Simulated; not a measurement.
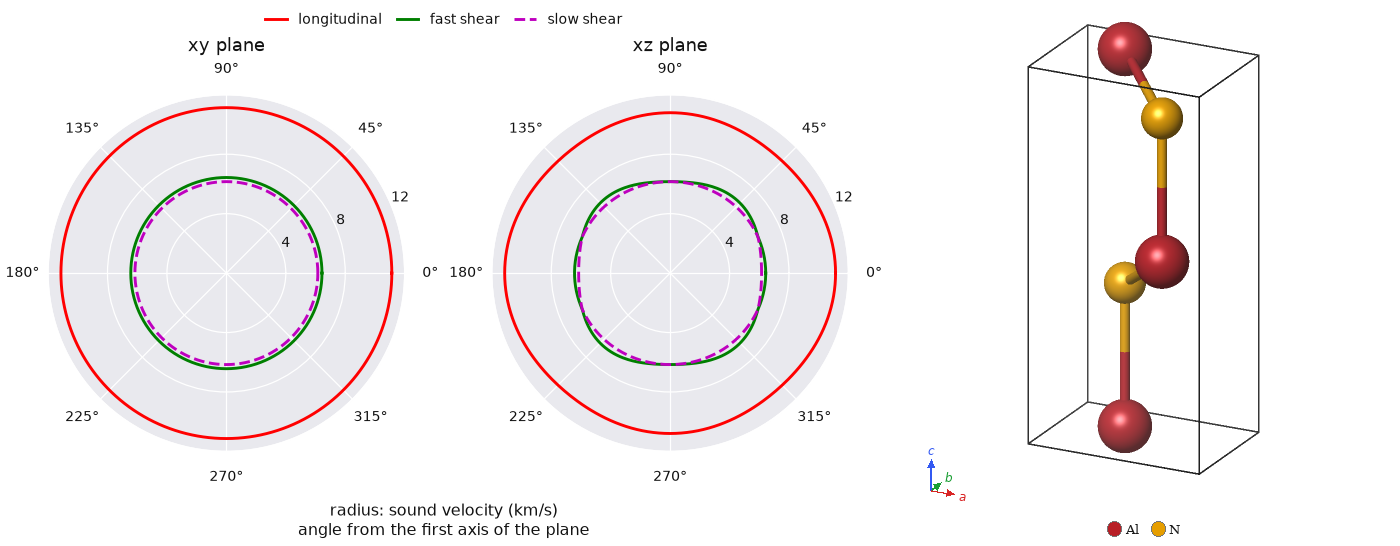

Caption: Sound velocities against the direction of travel in the xy and xz planes, from the elastic constants and the density for AlN, space group P6_3mc (No. 186). The cell is drawn beside the plot.

Along x the longitudinal wave runs at 11.13 km/s and the transverse ones at 6.43 and 6.16 km/s; along y the longitudinal wave runs at 11.13 km/s and the transverse ones at 6.43 and 6.16 km/s; along z the longitudinal wave runs at 10.79 km/s and the transverse ones at 6.16 and 6.16 km/s; along x + y they run at 11.13, 6.44 and 6.16 km/s (density 3.26 g/cm³). Over all directions E runs from 312 to 346 GPa, a ratio of 1.11, so the solid is nearly isotropic. E is 346 GPa along x, 346 GPa along y and 340 GPa along z, and 316 GPa along the body diagonal x + y + z. The Hill averages are K = 207 GPa and G = 132 GPa; K/G = 1.56.

Computed with an electronic-structure code: plane-wave DFT, no spin polarisation; elastic constants in Voigt order on the axes of the given cell. Level: r2SCAN.

```json
{"setting": "k mesh", "value": "8×8×5"}
{"setting": "occupations", "value": "fixed"}
{"setting": "potentials", "value": "built-in PAW"}
{"setting": "wave cutoff", "value": "500 eV"}
{"setting": "density cutoff", "value": "2000 eV"}
{"setting": "program settings", "value": "xc grid level 4, xc grid task forces"}
```

Structure:
```
CELL_PARAMETERS angstrom
3.11300 0.00000 0.00000
-1.55650 2.69594 0.00000
0.00000 0.00000 4.98100
ATOMIC_POSITIONS crystal
Al 0.66667 0.33333 0.50000
Al 0.33333 0.66667 0.00000
N 0.66667 0.33333 0.88000
N 0.33333 0.66667 0.38000
```

Input of the run:
```
crystal:
  lattice:
    - [3.113, 0.0, 0.0]
    - [-1.5565, 2.695937082, 0.0]
    - [0.0, 0.0, 4.981]
  atoms:
    - { symbol: Al, position: [0.6666666667, 0.3333333333, 0.5] }
    - { symbol: Al, position: [0.3333333333, 0.6666666667, 0.0] }
    - { symbol: "N", position: [0.6666666667, 0.3333333333, 0.88] }
    - { symbol: "N", position: [0.3333333333, 0.6666666667, 0.38] }
hamiltonian:
  xc: r2scan
  pseudopotentials: { kind: paw }
kpoints:
  mp_grid: { grid: [8, 8, 5] }
scf:
  occupations: { method: fixed }
output:
  forces: true
  stress: true
elastic:
  mode: relaxed_ion
  stencil: two_point
```

Command:
```bash
dft run input.yaml --threads 2 --pin off --max-ram 5120MiB --backend cpu --events-out ev --progress --plain --runs-dir out
```

Cost: the r2SCAN elastic-constant run behind this (4 atoms in its input) took 68 s (wall time) on 2 threads of Arm Neoverse V2, with a peak memory of 0.48 GiB. The host was shared, and the program was a development build.
